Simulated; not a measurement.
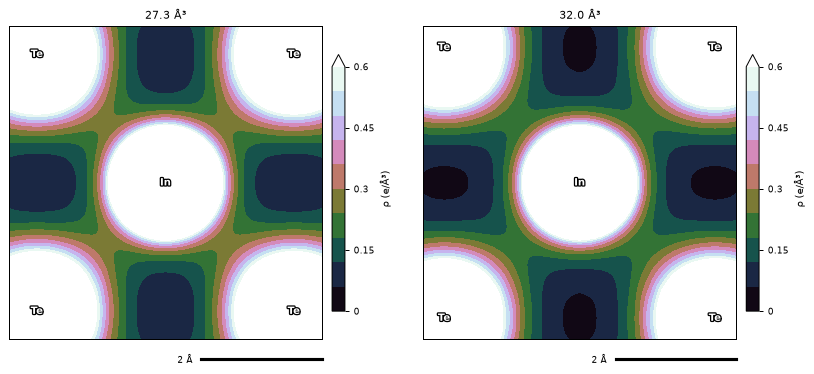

InTe. The valence pseudo-density of cells scaled evenly to different volumes (given per atom above each panel), on the (011) plane of each (indices in the axes of the cell below), at one length scale and on one colour scale.

Computed without spin polarisation.

The calculation used an electronic-structure code, DFT PBE, scalar-relativistic, plane waves, PAW.

The largest cell:

```
In Te
1.0
     0.00000    3.17450    3.17450
     3.17450    0.00000    3.17450
     3.17450    3.17450    0.00000
In Te
1 1
Cartesian
  0.0000 0.0000 0.0000
  3.1745 3.1745 3.1745
```

| volume (Å³/atom) | In–Te contact in the plane (Å) | ρ at its midpoint (e/Å³) | pressure (GPa) | 
| --- | --- | --- | --- |
| 27.33 | 3.012 | 0.263 | 7.0 | 
| 30.13 | 3.112 | ? | ? | 
| 31.99 | 3.175 | 0.205 | −1.1 | 

Q: What values belong in the row with question marks?

A: Over the known rows ln ρ falls by 1.53 per Å of In–Te distance (the line through the two), which gives 0.226 e/Å³ at 3.112 Å; the calculation gives 0.225 e/Å³. For the pressure, a straight line in volume between the neighbouring rows gives 2.1 GPa; the calculation gives 1.3, lower because pressure rises ever faster on compression.

Cost: 3 timed runs behind this (PBE single point; inputs of 2 atoms) needed 6 to 7.3 s of wall time each, on one thread of Arm Neoverse V1. Launch command: `dft run input.yaml --threads 1 --pin off --max-ram 2560MiB --backend cpu --events-out ev --progress --plain --runs-dir out`. The hosts were shared, and the program was a development build.
